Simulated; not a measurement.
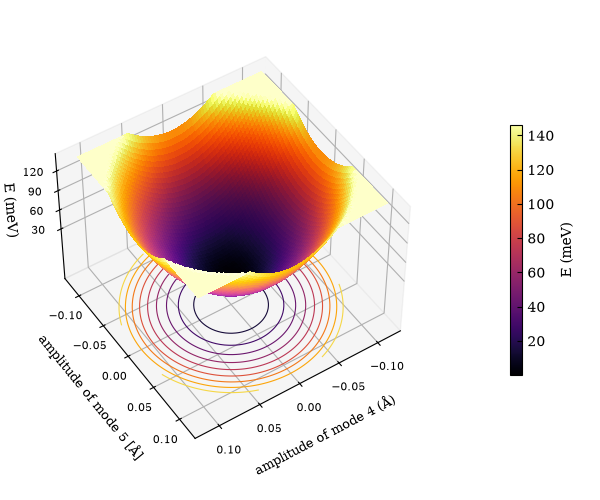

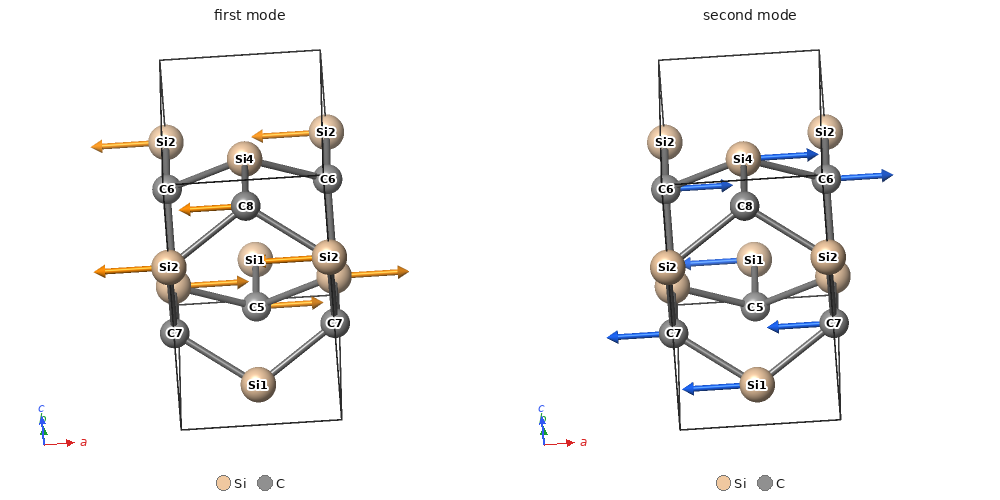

Energy landscape of SiC (P6_3mc, No. 186; 8 atoms in the cell). 
- The energy is mapped over two normal modes frozen in (zone-centre modes of the 8-atom cell of this scan, which folds in the wave vector (0, 1/2, 0) of the primitive cell).
- The first coordinate is: amplitude of mode 4 (258 cm⁻¹), largest displacement; the second: amplitude of mode 5 (258 cm⁻¹), largest displacement.
- Nothing is relaxed (the cell and all other modes fixed).
- The grid has 7 × 7 points; 25 points were computed and 24 follow by symmetry.
- Points are written as (first, second).
- All energies are given in meV per cell relative to the lowest grid point.
- Computed with DFT LDA, scalar-relativistic, plane waves, PAW. Settings: cutoff 520 eV, k-mesh 10×6×6 in the order of the run's cell vectors, gaussian smearing 0.05 eV, no spin polarisation.

In the figure: a relief with its contours projected below, the highest walls cut off. Between grid points the surface is interpolated. The second picture is the structure at the lowest point

Where are the wells?

The lowest grid point is at (0.000 Å, 0.000 Å). It is the only kind of minimum in the scanned range. The highest grid point, (−0.113 Å, 0.113 Å), lies 241 meV above the lowest. The gap on the k-mesh is 2.2 eV at the lowest point and runs from 1.9 to 2.2 eV over the map.

The values on the grid:

| second ↓, first → | −0.113 | −0.075 | −0.038 | 0.000 | 0.038 | 0.075 | 0.113 |
| --- | --- | --- | --- | --- | --- | --- | --- |
| 0.113 | 241 | 174 | 134 | 120 | 133 | 173 | 240 |
| 0.075 | 174 | 107 | 67 | 53 | 67 | 106 | 173 |
| 0.038 | 133 | 67 | 27 | 13 | 27 | 67 | 133 |
| 0.000 | 120 | 53 | 13 | 0 | 13 | 53 | 120 |
| −0.038 | 133 | 67 | 27 | 13 | 27 | 67 | 133 |
| −0.075 | 173 | 106 | 67 | 53 | 67 | 107 | 174 |
| −0.113 | 240 | 173 | 133 | 120 | 134 | 174 | 241 |

The input of one point:

```yaml
crystal:
  lattice:
    - [-3.0561890844, 0.0, 0.0]
    - [0.0, 0.0, -5.0161734138]
    - [0.0, -5.2934747717, 0.0]
  atoms:
    - { symbol: Si, position: [0.5, 0.9953958738, 0.1666666667] }
    - { symbol: Si, position: [0.0, 0.9953958738, 0.6666666667] }
    - { symbol: Si, position: [0.0, 0.4953958738, 0.3333333333] }
    - { symbol: Si, position: [0.5, 0.4953958738, 0.8333333333] }
    - { symbol: C, position: [0.5, 0.6196041262, 0.1666666667] }
    - { symbol: C, position: [0.0, 0.6196041262, 0.6666666667] }
    - { symbol: C, position: [0.0, 0.1196041262, 0.3333333333] }
    - { symbol: C, position: [0.5, 0.1196041262, 0.8333333333] }
basis:
  ecutwfc: 520.0
kpoints:
  mp_grid: { grid: [10, 6, 6] }
hamiltonian:
  xc: lda
  pseudopotentials: { kind: paw, paw: { folder: soft_1 } }
scf:
  occupations: { method: gaussian, width: 0.05 }
output:
  forces: true
  stress: true
  eigenvalues: true
  write_density: true
  write_potential: true
  elf: true
  volumetric_format: npy
```

The whole map (25 points run) took 8.7 min on 2 threads of Arm Neoverse V1, on a shared host.
